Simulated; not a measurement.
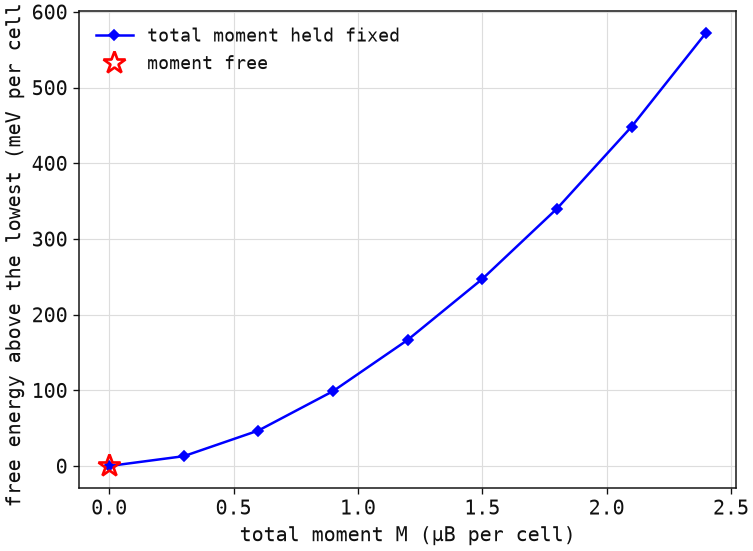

Fixed-spin-moment scan.
System: ZrNi (Cmcm, 4 atoms in the cell).
Method: DFT, PBE, PAW, plane waves, scalar-relativistic; cutoff 420 eV, 8×8×6 k-mesh, Gaussian smearing of 0.1 eV, collinear spins.

What does the curve say about the magnetic state?

Answer. Among the held moments the energy is lowest at M = 0 μB. The best free run ends at M = 0.0 μB, at or below every held value. Antiparallel orders weren't tried, and these are the states found from these starts; lower ones may exist.

Run times: 11 timed runs behind this (inputs of 4 atoms) took 6.1 to 19 s of wall time each (median 13 s), on 2 threads (processor not recorded). The program was a development build.
